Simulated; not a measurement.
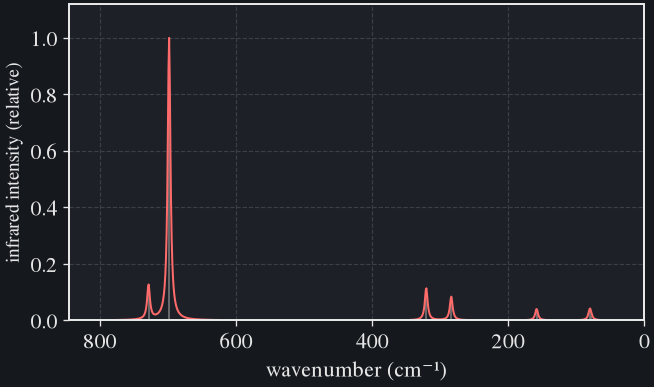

Calculation: perturbation theory at the zone centre of a relaxed insulator, optical modes (intensities summed over a level), dielectric tensors and Born charges, a negative frequency is imaginary, spin-unpolarised plane waves. Level: PBEsol.

- periodic directions: 3
- potentials: PAW
- wave cutoff: 420 eV
- k mesh: 4×4×4

Structure:
```xyz
5
Lattice="3.2603 1.8823 2.6737 -3.2603 1.8823 2.6737 0.0000 -3.7646 2.6737" Properties=species:S:1:pos:R:3 pbc="T T T"
Cs    0.0000    0.0000    2.4513
I     0.0000    0.0000    6.3180
O     1.4011   -0.8089    5.4648
O     0.0000    1.6179    5.4648
O    -1.4011   -0.8089    5.4648
```

Caption: Infrared spectrum of the zone-centre phonons for CsIO₃, space group R3m (No. 160). Lines are broadened by Lorentzians of 4.8 cm⁻¹ full width; the spectrum is scaled to its strongest line. These are zero-field (TO) frequencies; inactive modes don't show.

The strongest infrared line is at 697.8 cm⁻¹, followed by 728.0 (12 % of it), 320.0 (11 % of it) and 283.2 (8 % of it).

Keep in mind: empty bands loosely converged; response not fully shown to be converged on the k mesh; reference bands not vouched for.
